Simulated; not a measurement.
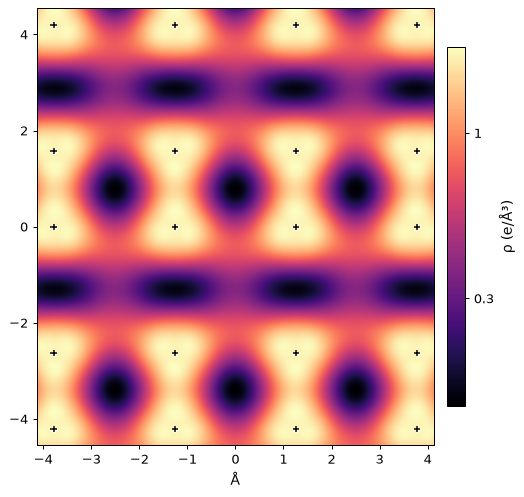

The valence electron density on a plane through atoms (crosses mark nuclei in the plane).

These are results of DFT, PBE, PAW with the program's default frozen-core files, scalar-relativistic, not measurements.

Candidates:
A. C, a = 2.52 Å, b = 2.52 Å, c = 4.20 Å, α = 90.00°, β = 90.00°, γ = 120.00°. Space group P6₃/mmc; changed on purpose from its base cell (zz strain of +2 %, PAW files); computed pressure about −6 GPa in this cell.
B. CdTe, a = 4.62 Å, b = 4.62 Å, c = 10.29 Å, α = 90.00°, β = 90.00°, γ = 120.00°. Space group P3₁21; a structure from a database of computed crystals, not necessarily the ambient phase; changed on purpose from its base cell (zz strain of -2 %, PAW files).
C. TaN, a = 5.18 Å, b = 5.18 Å, c = 2.91 Å, α = 90.00°, β = 90.00°, γ = 120.00°. Space group P6/mmm; computed pressure about 10 GPa in this cell.

Question: Which candidate gave the map?

Answer: Candidate A: C on the (100) plane of the conventional cell, which holds C. C–C (1.58 Å): ρ is about 1.5 e/Å³ halfway.

Timing: 3 timed runs behind this (inputs of 4 to 6 atoms) took 2.7 to 39 s of wall time each, on 1 to 2 threads of Arm Neoverse V1 or Arm Neoverse V2. The hosts were shared, so the times are rough. The program was a development build.
